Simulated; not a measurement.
Ta$_{12}$N: geometry relaxation (part 1 of 2)

The run: geometry relaxation of Ta$_{12}$N (slab, 13 atoms in the cell). Method and program: DFT PBE, scalar-relativistic, plane waves, PAW, PAW set soft_1, no spin polarisation.

The structure derives from an entry of the Crystallography Open Database. The input holds or restrains some coordinates. Figures and captions count atoms from 1; the log counts them from 0 in places.

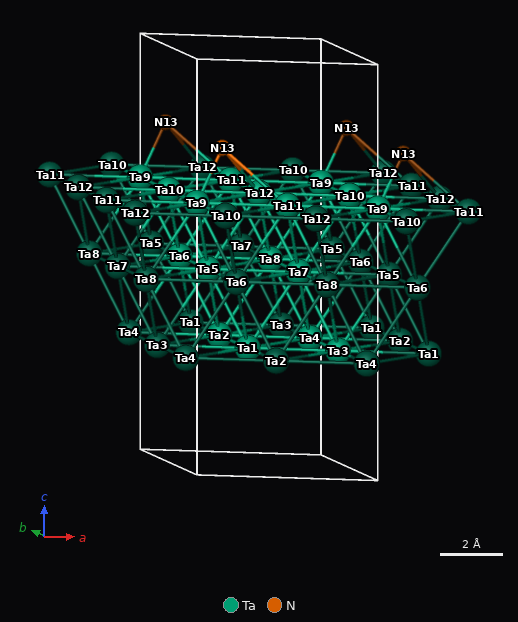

*The input geometry (ball-and-stick view of the cell of the calculation, with the vacuum cut short, seen slightly off an axis; neighbours outside the cell are drawn fainter; atoms are numbered from 1 in the order of the input). An atom can appear more than once, as a periodic image.*

Near neighbours in the periodic cell (some may lie outside the picture): Ta has 9 Ta at 2.96 to 2.99 Å; Ta has 12 Ta at 2.96 to 2.99 Å; Ta has 1 N at 1.96 to 2.88 Å and 9 Ta at 2.96 to 2.99 Å; N has 3 Ta at 1.96 to 2.88 Å.

## Input file
```yaml
crystal:
  lattice:
    - [5.9723607034, 0.0, 0.0]
    - [-2.9861803517, 5.1722160897, 0.0]
    - [0.0, 0.0, 20.3075821353]
  atoms:
    - { symbol: Ta, position: [0.3333333333, 0.1666666667, 0.1969707656] }
    - { symbol: Ta, position: [0.3333333333, 0.6666666667, 0.1969707656] }
    - { symbol: Ta, position: [0.8333333333, 0.1666666667, 0.1969707656] }
    - { symbol: Ta, position: [0.8333333333, 0.6666666667, 0.1969707656] }
    - { symbol: Ta, position: [0.1666666667, 0.3333333333, 0.3153261448] }
    - { symbol: Ta, position: [0.1666666667, 0.8333333333, 0.3153261448] }
    - { symbol: Ta, position: [0.6666666667, 0.3333333333, 0.3153261448] }
    - { symbol: Ta, position: [0.6666666667, 0.8333333333, 0.3153261448] }
    - { symbol: Ta, position: [0.0, 0.0, 0.433709049] }
    - { symbol: Ta, position: [0.0, 0.5, 0.433709049] }
    - { symbol: Ta, position: [0.5, 0.0, 0.433709049] }
    - { symbol: Ta, position: [0.5, 0.5, 0.433709049] }
    - { symbol: "N", position: [0.1666666667, 0.0833333333, 0.5203761858] }
basis:
  ecutwfc: 420
kpoints:
  mp_grid: { grid: [6, 6, 1] }
hamiltonian:
  xc: pbe
  pseudopotentials: { kind: paw, paw: { folder: soft_1 } }
scf:
  occupations: { method: gaussian, width: 0.1 }
output:
  forces: true
  eigenvalues: true
relax:
  adjacent_minimum: "off"
  f_tol: 0.025
  max_steps: 16
  constraints:
    - { sites: [0, 1, 2, 3, 4, 5, 6, 7, 8, 9, 10, 11] }
    - { sites: [12], fix: xy }
efield:
  axis: 3
  dipole_correction: true
  ramp_width: 0.04
```

Machine: 4 threads of Arm Neoverse V2, 24 GiB of memory available, shared host.

Command:
```bash
dft run input.yaml --threads 4 --pin off --max-ram 12288MiB --backend cpu --events-out ev --progress --plain --runs-dir out
```

## What the program printed
```
Engine: dft, aarch64-unknown-linux-gnu
Pseudopotentials: kind: paw
Pseudopotential: Ta, paw, valence charge 13, recommended cutoff 420 eV (normal), [file]
Pseudopotential: N, paw, valence charge 5, recommended cutoff 420 eV (normal), [file]
Functional definition: PBE
  parameter kappa = 0.804
  parameter beta = 0.06672455060314922
  exchange = pbe_x(kappa = kappa, mu = beta*pi^2/3)
  correlation = pbe_c(beta = beta)
Crystal: 13 atoms, lattice volume = 627.308 Å³
Basis set: ecut = 420 eV, 12187 PW (Γ), exchange–correlation on 80×80×288 points (8 copies of the dense FFT grid, shifted against one another)
Bands: 97, of which v1, the nominal top of the filled ones, is band 81 counted from 1 (80 counted from 0)
Symmetry: 2 space group operations
Space group: Cm (ITA 8), of the structure as read, at distance tolerance 8.6e-5 Å
k-points: 13 of 36 (time reversal used)
Non-local potential: Ta, projectors of the file, l = 0: 3, l = 1: 2, l = 2: 2, l = 3: 1
Non-local potential: N, projectors of the file, l = 0: 2, l = 1: 2, l = 2: 1
PAW form: soft (Blöchl's): semilocal exchange-correlation on the pseudo side does not see the compensation charge
PAW one-centre angular grid: Ta, 590 points (default); XC on 64 Gauss nodes
PAW one-centre angular grid: N, 110 points (default); XC on 64 Gauss nodes
Initial density: superposition of atomic densities (neutral atoms: chi_scale 0, normalization atom)
Initial wavefunctions: pseudopotential atomic-orbital guess
Functional: x = pbe(κ = 0.804, μ = 0.2195149727645171), c = pbe(β = 0.06672455060314922)
SCF iter   1: F=—  HF=-119578.452243 eV  |F-HF|=—  |Δ(HF+E_count)|=         —  Δρ=4.83e-2  dr2=7.39e1  ethr=3.10e-3  p=-0.000 e·Å  D=-1.13e-6 V/Å  ΔV_dip=0.00 eV  dr2_dipole=8.89e0  V_vac-E_F(+/−)=7.01/7.01 eV  ⟨swp⟩=9.0  Hψ=5928  notcnv=0
efield: sawtooth ramp at fractional position 0.8387 (placed from the atoms, in the widest stretch of the axis that holds none; the zero of the levels goes with the place), width 0.0400; the density the first Hamiltonian is built on has a dipole p = -0.000 e·Å; the dipole correction subtracts the counter field D = -1.13e-6 V/Å, which shifts the + side's vacuum level by +0.00 eV against the − side's; the planar-averaged density in the ramp window peaks in size at 5.0e-6 e/Å³
preconditioner: auto → LDOS  [metal: Δε(μ)=0.024 eV  Ē_g=4.054 eV  σ=0.100 eV  W_gap=0.14  n_scr=98 (ndim 8)  ℏωp=12.0 eV  f_vac=0.527  D(μ)=12.19/eV (n_scr^D=66)  β→1.0]
SCF iter   2: F=—  HF=-119578.280233 eV  |F-HF|=—  |Δ(HF+E_count)|=   1.72e-1  Δρ=6.87e-2  dr2=1.11e2  ethr=3.10e-3  p=-0.523 e·Å  D=-1.51e-1 V/Å  ΔV_dip=3.07 eV  dr2_dipole=3.98e1  V_vac-E_F(+/−)=5.76/2.69 eV  ⟨swp⟩=4.8  Hψ=3301  notcnv=0  defer=61
SCF iter   3: F=—  HF=-119570.772088 eV  |F-HF|=—  |Δ(HF+E_count)|=    7.51e0  Δρ=1.16e-2  dr2=1.42e0  ethr=3.10e-3  p=-0.122 e·Å  D=-3.51e-2 V/Å  ΔV_dip=0.71 eV  dr2_dipole=3.79e-3  V_vac-E_F(+/−)=5.79/5.07 eV  ⟨swp⟩=3.8  Hψ=3096  notcnv=0  defer=69
SCF iter   4: F=—  HF=-119570.694293 eV  |F-HF|=—  |Δ(HF+E_count)|=   7.78e-2  Δρ=4.09e-3  dr2=1.61e-1  ethr=8.83e-4  p=-0.172 e·Å  D=-4.95e-2 V/Å  ΔV_dip=1.01 eV  dr2_dipole=2.44e-2  V_vac-E_F(+/−)=5.87/4.86 eV  ⟨swp⟩=2.3  Hψ=1784  notcnv=0  defer=69
SCF iter   5: F=—  HF=-119570.705580 eV  |F-HF|=—  |Δ(HF+E_count)|=   1.13e-2  Δρ=2.18e-3  dr2=6.66e-2  ethr=9.98e-5  p=-0.206 e·Å  D=-5.94e-2 V/Å  ΔV_dip=1.21 eV  dr2_dipole=1.42e-2  V_vac-E_F(+/−)=5.92/4.72 eV  ⟨swp⟩=2.5  Hψ=1936  notcnv=0  defer=65
SCF iter   6: F=—  HF=-119570.700275 eV  |F-HF|=—  |Δ(HF+E_count)|=   5.31e-3  Δρ=9.32e-4  dr2=1.36e-2  ethr=4.14e-5  p=-0.204 e·Å  D=-5.90e-2 V/Å  ΔV_dip=1.20 eV  dr2_dipole=1.76e-3  V_vac-E_F(+/−)=5.89/4.69 eV  ⟨swp⟩=2.0  Hψ=1639  notcnv=0  defer=65
SCF iter   7: F=—  HF=-119570.700051 eV  |F-HF|=—  |Δ(HF+E_count)|=   2.24e-4  Δρ=3.16e-4  dr2=9.07e-4  ethr=8.46e-6  p=-0.201 e·Å  D=-5.80e-2 V/Å  ΔV_dip=1.18 eV  dr2_dipole=6.43e-6  V_vac-E_F(+/−)=5.84/4.66 eV  ⟨swp⟩=2.3  Hψ=1636  notcnv=0  defer=65
SCF iter   8: F=—  HF=-119570.699981 eV  |F-HF|=—  |Δ(HF+E_count)|=   7.05e-5  Δρ=1.10e-4  dr2=1.32e-4  ethr=5.63e-7  p=-0.201 e·Å  D=-5.80e-2 V/Å  ΔV_dip=1.18 eV  dr2_dipole=1.27e-5  V_vac-E_F(+/−)=5.83/4.65 eV  ⟨swp⟩=2.9  Hψ=2127  notcnv=0  defer=65
SCF iter   9: F=-119570.699971 eV  HF=-119570.699975 eV  |F-HF|=3.19e-6  |Δ(HF+E_count)|=   5.87e-6  Δρ=3.74e-5  dr2=1.20e-5  ethr=9.70e-9  p=-0.202 e·Å  D=-5.83e-2 V/Å  ΔV_dip=1.18 eV  dr2_dipole=2.00e-6  V_vac-E_F(+/−)=5.83/4.65 eV  ⟨swp⟩=17.2  Hψ=7325  notcnv=0
SCF 1 converged in 9 iterations: F = -119570.699971 eV  dr2 = 1.20e-5
  greatest PAW one-centre occupation: 0.999 electrons in one spin orbital (limit 2), on the Ta atom at site 6 (counted from 0), in its partial waves of l = 0
relax step   1: F+E_penalty+E_count = -119570.69997146 eV  Δ(F+E_penalty+E_count) = +0.000e0 eV  max|allowed force component| = 3.883e0 eV/Å  Δτ_max = 0.0000 Å  (9 SCF iters, dr2 threshold 1.56e-5 eV, accepted)
Initial density: handed on by an earlier stage of this run
Initial wavefunctions: those handed on with the density
iter 1 solved again at ethr=2.63e-4 eV; its pass at ethr=3.10e-3 eV (dr2=4.23e-1 eV) is discarded
SCF iter   1: F=—  HF=-119571.190684 eV  |F-HF|=—  |Δ(HF+E_count)|=         —  Δρ=8.99e-3  dr2=4.51e-1  ethr=2.63e-4  p=-0.202 e·Å  D=-5.83e-2 V/Å  ΔV_dip=1.18 eV  dr2_dipole=1.07e-2  V_vac-E_F(+/−)=5.84/4.65 eV  ⟨swp⟩=2.0  Hψ=3910  notcnv=0  defer=62
efield: sawtooth ramp at fractional position 0.8387 (handed on by an earlier solve), width 0.0400; the density the first Hamiltonian is built on has a dipole p = -0.202 e·Å; the dipole correction subtracts the counter field D = -5.83e-2 V/Å, which shifts the + side's vacuum level by +1.18 eV against the − side's; the planar-averaged density in the ramp window peaks in size at 7.2e-6 e/Å³
preconditioner: auto → LDOS  [metal: Δε(μ)=0.010 eV  Ē_g=3.666 eV  σ=0.100 eV  W_gap=0.05  n_scr=98 (ndim 8)  ℏωp=12.0 eV  f_vac=0.540  D(μ)=18.76/eV (n_scr^D=134)  β→1.0]
SCF iter   2: F=—  HF=-119571.146415 eV  |F-HF|=—  |Δ(HF+E_count)|=   4.43e-2  Δρ=4.39e-3  dr2=1.74e-1  ethr=2.63e-4  p=-0.127 e·Å  D=-3.66e-2 V/Å  ΔV_dip=0.74 eV  dr2_dipole=9.96e-4  V_vac-E_F(+/−)=5.39/4.65 eV  ⟨swp⟩=3.0  Hψ=2487  notcnv=0  defer=62
SCF iter   3: F=—  HF=-119571.118416 eV  |F-HF|=—  |Δ(HF+E_count)|=   2.80e-2  Δρ=9.79e-4  dr2=8.73e-3  ethr=1.08e-4  p=-0.146 e·Å  D=-4.20e-2 V/Å  ΔV_dip=0.85 eV  dr2_dipole=4.92e-4  V_vac-E_F(+/−)=5.50/4.65 eV  ⟨swp⟩=2.0  Hψ=1941  notcnv=0  defer=63
SCF iter   4: F=—  HF=-119571.117554 eV  |F-HF|=—  |Δ(HF+E_count)|=   8.63e-4  Δρ=1.91e-4  dr2=4.77e-4  ethr=5.42e-6  p=-0.145 e·Å  D=-4.17e-2 V/Å  ΔV_dip=0.85 eV  dr2_dipole=3.18e-5  V_vac-E_F(+/−)=5.50/4.65 eV  ⟨swp⟩=3.0  Hψ=2038  notcnv=0  defer=63
SCF iter   5: F=-119571.117546 eV  HF=-119571.117543 eV  |F-HF|=2.65e-6  |Δ(HF+E_count)|=   1.06e-5  Δρ=4.24e-5  dr2=1.52e-5  ethr=6.21e-8  p=-0.144 e·Å  D=-4.15e-2 V/Å  ΔV_dip=0.84 eV  dr2_dipole=1.76e-6  V_vac-E_F(+/−)=5.49/4.65 eV  ⟨swp⟩=15.3  Hψ=6100  notcnv=0
SCF 2 converged in 5 iterations: F = -119571.117546 eV  dr2 = 1.52e-5
relax step   2: F+E_penalty+E_count = -119571.11754571 eV  Δ(F+E_penalty+E_count) = -4.176e-1 eV  max|allowed force component| = 1.266e-1 eV/Å  Δτ_max = 0.1947 Å  (5 SCF iters, dr2 threshold 1.00e-4 eV, accepted)
SCF iter   1: F=—  HF=-119571.117337 eV  |F-HF|=—  |Δ(HF+E_count)|=         —  Δρ=2.21e-4  dr2=2.58e-4  ethr=1.69e-6  p=-0.144 e·Å  D=-4.15e-2 V/Å  ΔV_dip=0.84 eV  dr2_dipole=1.14e-8  V_vac-E_F(+/−)=5.49/4.65 eV  ⟨swp⟩=2.0  Hψ=2026  notcnv=0
efield: sawtooth ramp at fractional position 0.8387 (handed on by an earlier solve), width 0.0400; the density the first Hamiltonian is built on has a dipole p = -0.144 e·Å; the dipole correction subtracts the counter field D = -4.15e-2 V/Å, which shifts the + side's vacuum level by +0.84 eV against the − side's; the planar-averaged density in the ramp window peaks in size at 7.4e-6 e/Å³
preconditioner: auto → LDOS  [metal: Δε(μ)=0.009 eV  Ē_g=3.632 eV  σ=0.100 eV  W_gap=0.05  n_scr=98 (ndim 8)  ℏωp=12.0 eV  f_vac=0.540  D(μ)=18.66/eV (n_scr^D=134)  β→1.0]
SCF iter   2: F=—  HF=-119571.117837 eV  |F-HF|=—  |Δ(HF+E_count)|=   5.00e-4  Δρ=9.84e-5  dr2=9.66e-5  ethr=1.60e-7  p=-0.146 e·Å  D=-4.21e-2 V/Å  ΔV_dip=0.85 eV  dr2_dipole=4.75e-7  V_vac-E_F(+/−)=5.50/4.65 eV  ⟨swp⟩=3.0  Hψ=2634  notcnv=0
SCF iter   3: F=—  HF=-119571.117823 eV  |F-HF|=—  |Δ(HF+E_count)|=   1.45e-5  Δρ=1.61e-5  dr2=1.97e-6  ethr=6.00e-8  p=-0.145 e·Å  D=-4.19e-2 V/Å  ΔV_dip=0.85 eV  dr2_dipole=9.41e-11  V_vac-E_F(+/−)=5.50/4.65 eV  ⟨swp⟩=2.1  Hψ=1760  notcnv=0
SCF iter   4: F=-119571.117823 eV  HF=-119571.117823 eV  |F-HF|=2.75e-8  |Δ(HF+E_count)|=   1.93e-7  Δρ=5.36e-6  dr2=2.47e-7  ethr=6.22e-10  p=-0.145 e·Å  D=-4.19e-2 V/Å  ΔV_dip=0.85 eV  dr2_dipole=3.68e-9  V_vac-E_F(+/−)=5.50/4.65 eV  ⟨swp⟩=11.4  Hψ=5400  notcnv=0
SCF 3 converged in 4 iterations: F = -119571.117823 eV  dr2 = 2.47e-7
relax step   3: F+E_penalty+E_count = -119571.11782277 eV  Δ(F+E_penalty+E_count) = -2.771e-4 eV  max|allowed force component| = 1.390e-2 eV/Å  Δτ_max = 0.0048 Å  (4 SCF iters, dr2 threshold 1.00e-6 eV, accepted)
iter 1 solved again at ethr=1.55e-10 eV; its pass at ethr=3.10e-3 eV (dr2=2.49e-7 eV) is discarded
SCF iter   1: F=—  HF=-119571.117825 eV  |F-HF|=—  |Δ(HF+E_count)|=         —  Δρ=5.37e-6  dr2=2.49e-7  ethr=1.55e-10  p=-0.145 e·Å  D=-4.19e-2 V/Å  ΔV_dip=0.85 eV  dr2_dipole=3.34e-9  V_vac-E_F(+/−)=5.50/4.65 eV  ⟨swp⟩=1.2  Hψ=3020  notcnv=0
efield: sawtooth ramp at fractional position 0.8387 (handed on by an earlier solve), width 0.0400; the density the first Hamiltonian is built on has a dipole p = -0.145 e·Å; the dipole correction subtracts the counter field D = -4.19e-2 V/Å, which shifts the + side's vacuum level by +0.85 eV against the − side's; the planar-averaged density in the ramp window peaks in size at 7.4e-6 e/Å³
preconditioner: auto → LDOS  [metal: Δε(μ)=0.009 eV  Ē_g=3.633 eV  σ=0.100 eV  W_gap=0.05  n_scr=98 (ndim 8)  ℏωp=12.0 eV  f_vac=0.540  D(μ)=18.66/eV (n_scr^D=134)  β→1.0]
SCF iter   2: F=—  HF=-119571.117823 eV  |F-HF|=—  |Δ(HF+E_count)|=   2.26e-6  Δρ=4.72e-6  dr2=2.51e-7  ethr=1.55e-10  p=-0.145 e·Å  D=-4.20e-2 V/Å  ΔV_dip=0.85 eV  dr2_dipole=2.31e-10  V_vac-E_F(+/−)=5.50/4.65 eV  ⟨swp⟩=2.3  Hψ=2109  notcnv=0
SCF iter   3: F=-119571.117823 eV  HF=-119571.117823 eV  |F-HF|=9.71e-9  |Δ(HF+E_count)|=   7.10e-8  Δρ=8.95e-7  dr2=6.55e-9  ethr=6.21e-11  p=-0.145 e·Å  D=-4.20e-2 V/Å  ΔV_dip=0.85 eV  dr2_dipole=6.89e-11  V_vac-E_F(+/−)=5.50/4.65 eV  ⟨swp⟩=3.2  Hψ=4332  notcnv=0
SCF 4 converged in 3 iterations: F = -119571.117823 eV  dr2 = 6.55e-9
relax step   4: F+E_penalty+E_count = -119571.11782292 eV  Δ(F+E_penalty+E_count) = -1.538e-7 eV  max|allowed force component| = 1.374e-2 eV/Å  Δτ_max = 0.0000 Å  (3 SCF iters, accepted)
```

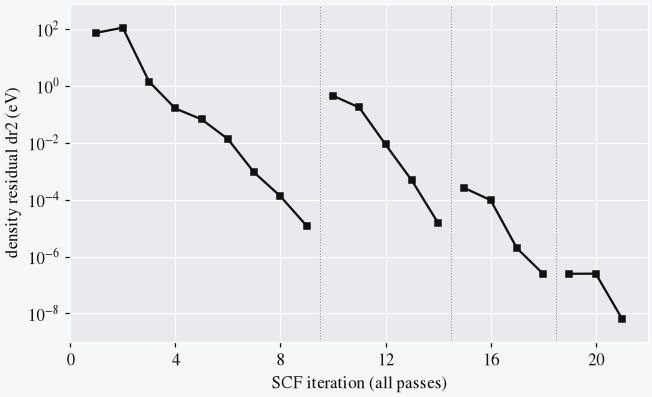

*Convergence of the self-consistent field: density residual dr2 against the SCF iteration. The dotted lines part the SCF passes of the relaxation: geometry steps, rejected trials and re-solves on a re-selected basis.*

The passes take 9, 5, 4 and 3 iterations.

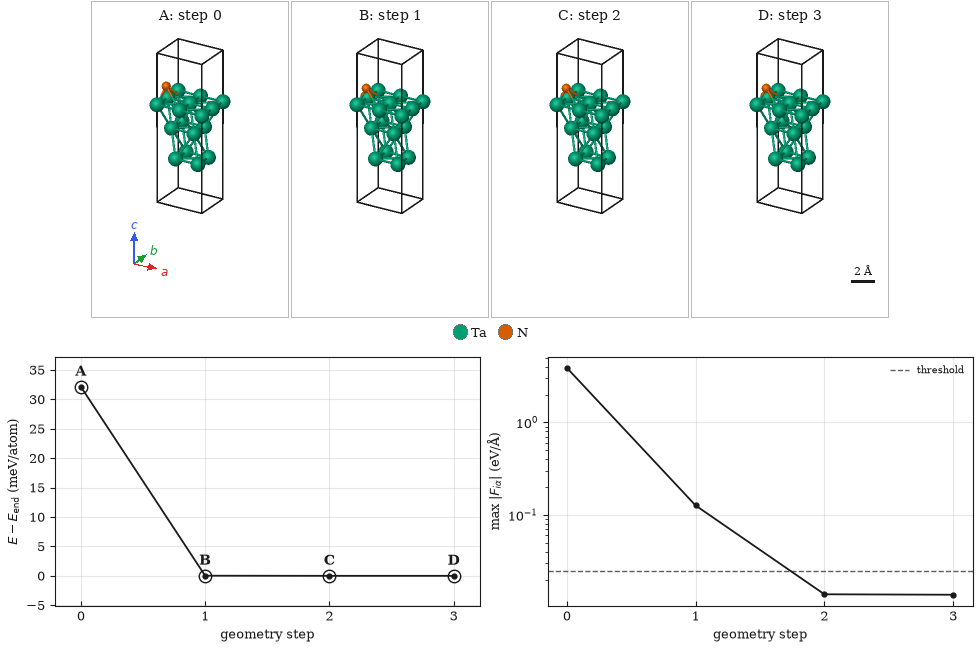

*Frames of the restrained relaxation (ball-and-stick view of the cell of the calculation, with the vacuum cut short, seen slightly off an axis) above the curves, on which the letters mark them (the first geometry is step 0 here and step 1 in the log).*

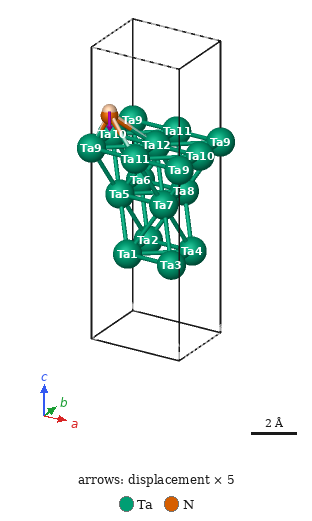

*Start (faint) and end (solid) with the displacements as pink arrows, magnified 5 times (ball-and-stick view of the cell of the calculation, with the vacuum cut short, seen slightly off an axis).*

Over 3 geometry steps the energy falls by 32.1 meV per atom. The largest force component left free by the constraints goes from 3.9 to 0.014 eV/Å. The largest move is that of N13, 0.19 Å. Ta stays in place. The lattice vectors keep their values. Among the contacts that change: Ta9–N13 1.960 → 1.791 Å, Ta11–N13 2.881 → 2.769 Å. Among the angles that change: Ta9–N13–Ta11 73.4° → 78.6°, Ta11–N13–Ta12 62.4° → 65.3°. (Atoms are counted from 1 in the order of the input.)
